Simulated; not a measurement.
```cif
data_structure
_symmetry_space_group_name_H-M 'P 1'
_symmetry_Int_Tables_number 1
_cell_length_a 9.4197
_cell_length_b 9.4197
_cell_length_c 9.4197
_cell_angle_alpha 109.471
_cell_angle_beta 109.471
_cell_angle_gamma 109.471
_cell_volume 643.41
loop_
_atom_site_label
_atom_site_type_symbol
_atom_site_fract_x
_atom_site_fract_y
_atom_site_fract_z
_atom_site_occupancy
Mg1 Mg 0.25000 0.25000 0.50000 1
Ga1 Ga 0.49874 0.25000 0.24657 1
Ga2 Ga 0.75000 0.25000 0.00000 1
Ga3 Ga 0.99657 0.49874 0.50000 1
Ga4 Ga 0.25000 0.49874 0.24657 1
Ga5 Ga 0.99657 0.25000 0.74874 1
Ga6 Ga 0.75000 0.75000 0.50000 1
Ga7 Ga 0.50343 0.50343 0.00218 1
Ga8 Ga 0.75218 0.50343 0.75343 1
Ga9 Ga 0.00126 0.74782 0.25126 1
Ga10 Ga 0.49874 0.99657 0.50000 1
Ga11 Ga 0.25000 0.75000 0.00000 1
Ga12 Ga 0.74782 0.00126 0.25126 1
Ga13 Ga 0.50343 0.75218 0.75343 1
Ga14 Ga 0.00126 0.00126 0.99782 1
Ga15 Ga 0.25000 0.99657 0.74874 1
P1 P 0.25000 0.98967 0.50000 1
P2 P 0.49740 0.99939 0.24939 1
P3 P 0.75199 0.00260 0.00199 1
P4 P 0.98967 0.25000 0.50000 1
P5 P 0.25000 0.25000 0.23967 1
P6 P 0.99939 0.99939 0.74740 1
P7 P 0.74801 0.50061 0.50000 1
P8 P 0.50061 0.25000 0.99801 1
P9 P 0.74801 0.25000 0.75061 1
P10 P 0.99939 0.49740 0.24939 1
P11 P 0.50061 0.74801 0.50000 1
P12 P 0.25000 0.50061 0.99801 1
P13 P 0.75199 0.75199 0.25260 1
P14 P 0.51033 0.51033 0.76033 1
P15 P 0.00260 0.75199 0.00199 1
P16 P 0.25000 0.74801 0.75061 1
```

Theory: DFT PBEsol, scalar-relativistic, plane waves, PAW.

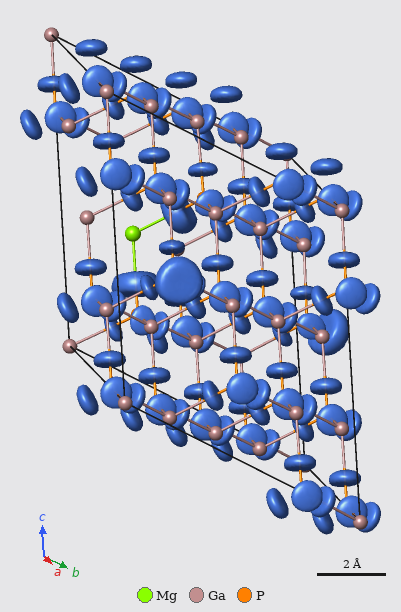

MgGa$_{15}$P$_{16}$ (cell charge −1, with a compensating background) (cell with a defect). Isosurface of the ELF at 0.85 (blue), seen slightly off an axis. Only the valence region is drawn (cores and ρ < 0.01 e/Å³ removed). Sticks mark near contacts.

> Describe the localisation domains.

At this value the surface marks out 60 lobes of the valence shell of P pointing towards Ga (polar bonds) and four lobes of the valence shell of P pointing towards Mg (polar bonds), counted in one cell of 32 atoms. Any copies at cell faces, edges or corners count once. Profiles from the grid: Ga–P (2.32 Å): the ELF peaks at about 0.90 in the valence shell of P, 0.8 Å from its nucleus, and is about 0.75 at the midpoint. Mg–P (2.45 Å): the ELF peaks at about 0.95 in the valence shell of P, 1.1 Å from its nucleus, and is about 0.90 at the midpoint.

Timing: the PBEsol relaxation behind this (32 atoms in its input) took 19 s of wall time on 8 threads of Arm Neoverse V2, with a peak memory of 1.4 GiB. Command: `dft run input.yaml --threads 8 --pin off --max-ram 16384MiB --backend cpu --events-out ev --progress --plain --runs-dir out`. The host was shared, so the time is rough. The program was a development build.
